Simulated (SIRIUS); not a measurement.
## TiRh: 7 runs along one coordinate

System: TiRh (Pm-3m, 2 atoms in the cell).
Method: Kohn-Sham DFT of a periodic cell, PBEsol, dojo-sr-pbesol-0.4.1-standard, no spin polarisation (SIRIUS 7.10.0).

The 7 runs differ only in the geometry, by an even scaling of the cell at fixed fractional positions. The structure derives from a Materials Project entry.

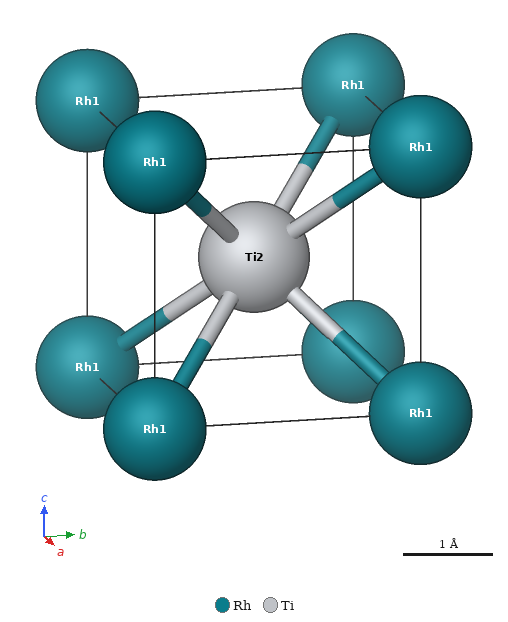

Figure 1. The structure of run 4 (ball-and-stick view of the cell of the calculation, seen slightly off an axis; atoms are numbered from 1 in the order of the input).

**Input of run 4**
```
{
  "control": {
    "processing_unit": "cpu",
    "verbosity": 2,
    "num_bands_to_print": 23,
    "print_forces": true,
    "print_stress": true
  },
  "parameters": {
    "electronic_structure_method": "pseudopotential",
    "xc_functionals": ["XC_GGA_X_PBE_SOL", "XC_GGA_C_PBE_SOL"],
    "gk_cutoff": 9.4,
    "pw_cutoff": 18.8,
    "ngridk": [9, 9, 9],
    "shiftk": [0, 0, 0],
    "smearing": "fermi_dirac",
    "smearing_width": 0.0018374661,
    "num_bands": 23,
    "num_mag_dims": 0,
    "num_dft_iter": 100,
    "energy_tol": 1e-08,
    "density_tol": 1e-06
  },
  "iterative_solver": {
    "type": "davidson",
    "min_tolerance": 1e-09,
    "tolerance_scale": [0.1, 0.25]
  },
  "mixer": {
    "type": "anderson",
    "beta": 0.7,
    "max_history": 8
  },
  "settings": {
    "tol_ne": 1e-10,
    "pseudo_grid_cutoff": 6.5
  },
  "unit_cell": {
    "lattice_vectors": [
      [5.886878602886, 0.0, 0.0],
      [0.0, 5.886878602886, 0.0],
      [0.0, 0.0, 5.886878602886]
    ],
    "atom_coordinate_units": "lattice",
    "atom_types": ["Rh", "Ti"],
    "atom_files": {
      "Rh": "Rh.json",
      "Ti": "Ti.json"
    },
    "atoms": {
      "Rh": [
        [0.0, 0.0, 0.0]
      ],
      "Ti": [
        [0.5, 0.5, 0.5]
      ]
    }
  }
}
```

Command:
```bash
upf_to_json Rh.upf
upf_to_json Ti.upf
OMP_NUM_THREADS=1 sirius.scf --input=sirius.json --output=out.json --task=0
```

Lattice vectors (Å) and fractional positions of run 4:
```
   3.115202    0.000000    0.000000
   0.000000    3.115202    0.000000
   0.000000    0.000000    3.115202
Rh  0.000000  0.000000  0.000000
Ti  0.500000  0.500000  0.500000
```

Run 3 has the same physical settings and fractional positions; its lattice vectors (Å) are:
```
   3.094294    0.000000    0.000000
   0.000000    3.094294    0.000000
   0.000000    0.000000    3.094294
```

**Results, with one run withheld**

| run | volume per atom (Å³) | free energy per atom, from the lowest run given (meV) | pressure (GPa) |
| --- | --- | --- | --- |
| 1 | 14.209 | 3.95 | 4.35 |
| 2 | 14.511 | 0.00 | −0.21 |
| 3 | 14.813 | ? | ? |
| 4 | 15.116 | 15.66 | −7.92 |
| 5 | 15.418 | 33.61 | −11.17 |
| 6 | 15.720 | 57.37 | −14.07 |
| 7 | 16.023 | 86.28 | −16.65 |

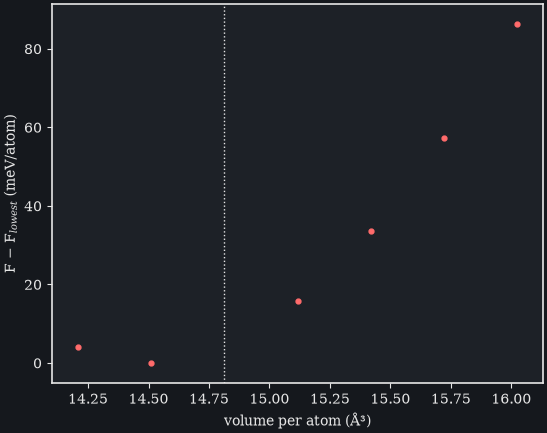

Figure 2. Free energy per atom of the runs given; the dotted line marks run 3.

What should run 3 give?

A cubic polynomial in V^(−2/3) (the Birch–Murnaghan form), fitted to the 6 runs given, misses them by at most 0.03 meV per atom. With x = V^(−2/3) − 0.16337 Å⁻², it reads F = 17.079 − 7106.5 x + 7.3231e+05 x² + 1.2595e+06 x³ (meV per atom). At run 3 it gives 4.17 meV per atom, and the run itself gives 4.19. The slope of the fit gives a pressure −dF/dV of −4.22 GPa there, and the run prints −4.29 GPa. The two needn't agree exactly: the fit is approximate, and the printed stress carries an error of its own. The fit has its minimum at 14.501 Å³ per atom, where V d²F/dV² gives 208 GPa: the bulk modulus at this level, since symmetry fixes the shape and the positions.

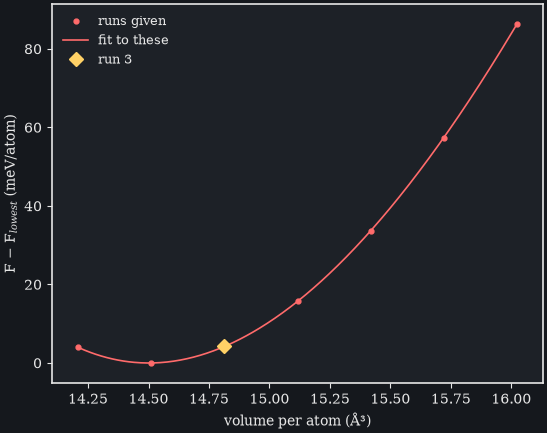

Figure 3. The fit and the withheld run.

**Some lines of the output (run 3)**
```
[...]
[find] Efermi                         :       0.69172415
[find] Total energy                   :    -176.56896082 (Ha),    -353.13792164 (Ry)
[find] Free energy (E-TS)             :    -176.57002154 (Ha),    -353.14004308 (Ry)
[find] Efermi                         :       0.69174044
[find] Total energy                   :    -176.56896023 (Ha),    -353.13792046 (Ry)
[find] Free energy (E-TS)             :    -176.57002157 (Ha),    -353.14004313 (Ry)
[find] Efermi                         :       0.69173901
[find] Total energy                   :    -176.56896016 (Ha),    -353.13792031 (Ry)
[find] Free energy (E-TS)             :    -176.57002157 (Ha),    -353.14004314 (Ry)
[find] Efermi                         :       0.69173629
[find] Total energy                   :    -176.56896017 (Ha),    -353.13792034 (Ry)
[find] Efermi                         :       0.69173653
[find] Total energy                   :    -176.56896018 (Ha),    -353.13792035 (Ry)
[find] Efermi                         :       0.69173644
```

Time and hardware: 7 timed runs behind this (PBEsol single point; inputs of 2 atoms) took 55 to 63 s of wall time each (median 61 s), on one thread of Arm Neoverse V1. The hosts were shared with other jobs.
